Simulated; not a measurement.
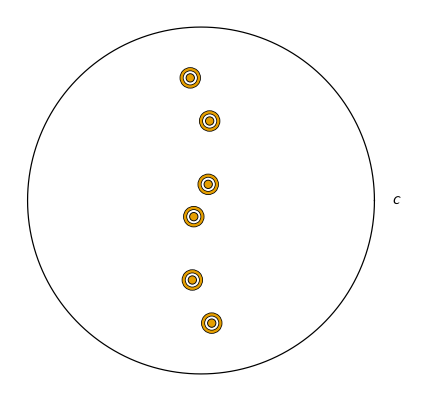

Stereographic projection: filled dots lie in the upper hemisphere, open rings in the lower. The a axis points at the viewer. The poles are all faces of one general form. Computed from the symmetry operations of a computed or model structure of composition YOF.

Q: Identify the point group and its elements.

A: -3m (D3d), order 12, trigonal system: one threefold axis, three twofold axes, three mirror planes, an inversion centre.

Q: Which physical properties does it allow?

A: It is centrosymmetric, so neither piezoelectric nor pyroelectric; it is not chiral.

Run time: the PBE fixed-volume relaxation behind this needed 23 s of wall time on one thread of Arm Neoverse V1. Shared host; development build.
